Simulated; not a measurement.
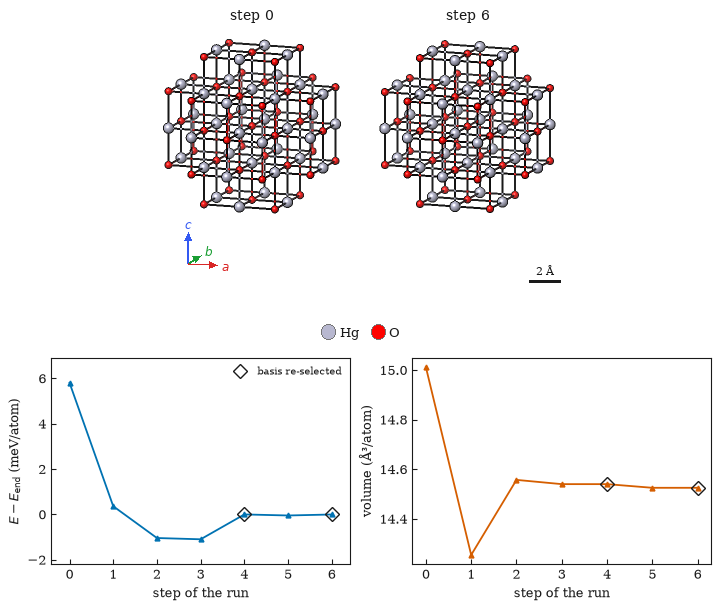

First and last geometry of a relaxation of crystalline HgO (set up in Fm-3m), with the history of the run. The picture is a ball-and-stick view of the conventional cell (4 times the calculation's cell), seen slightly off an axis. Lengths and directions refer to the drawn axes.

Theory: DFT PBE+D3(BJ), scalar-relativistic, plane waves, PAW; settings changed.

The input:
```yaml
crystal:
  lattice:
    - [0.0, 2.466883, 2.466883]
    - [2.466883, 0.0, 2.466883]
    - [2.466883, 2.466883, 0.0]
  atoms:
    - { symbol: Hg, position: [0.0, 0.0, 0.0] }
    - { symbol: O, position: [0.5, 0.5, 0.5] }
basis:
  ecutwfc: 420
kpoints:
  mp_grid: { grid: [14, 14, 14], shift: [0.5, 0.5, 0.5] }
hamiltonian:
  xc: pbe
  dispersion: d3bj
scf:
  occupations: { method: cold, width: 0.005 }
output:
  forces: true
  eigenvalues: true
  stress: true
relax:
  adjacent_minimum: "off"
  f_tol: 0.005
  max_steps: 80
  cell: { stress_tol: 0.05 }
```

Launched with:
```bash
dft run input.yaml --threads 1 --pin off --max-ram 2560MiB --backend cpu --events-out ev --progress --plain --runs-dir out
```

What do the curves and the structures tell?

Answer. It converged. No atom moves by more than 0.005 Å relative to the cell. Cell: a = b = c 4.934 → 4.880 Å (−1.1 %). Volume −3.2 %. Among the contacts that change: Hg1–O2 2.467 → 2.440 Å. The space group stays Fm-3m (No. 225). After 4 accepted moves (6 points after the start) the energy has fallen by 5.8 meV per atom. All forces vanish by symmetry, so only the cell relaxes. The pressure goes from −3.69 to 0.00 GPa. The SCF was repeated twice at an unchanged geometry on a basis and grid sized afresh for the cell, which shifted the energy by 1.1 meV per atom at most. Cost: 33 s on 1 thread of Intel(R) Xeon(R) 6975P-C (Granite Rapids), with other jobs on the host, peak memory 0.45 GiB.

```
step  E − E(0), meV/atom  pressure, GPa  volume, Å³/atom                      note
   0                0.00          -3.69           15.012                          
   1               -5.44           2.59           14.255                          
   2               -6.85          -0.15           14.557                          
   3               -6.90          -0.01           14.540                          
   4               -5.81          -0.13           14.540  same geometry, new basis
   5               -5.85           0.00           14.525                          
   6               -5.81           0.00           14.525  same geometry, new basis
```
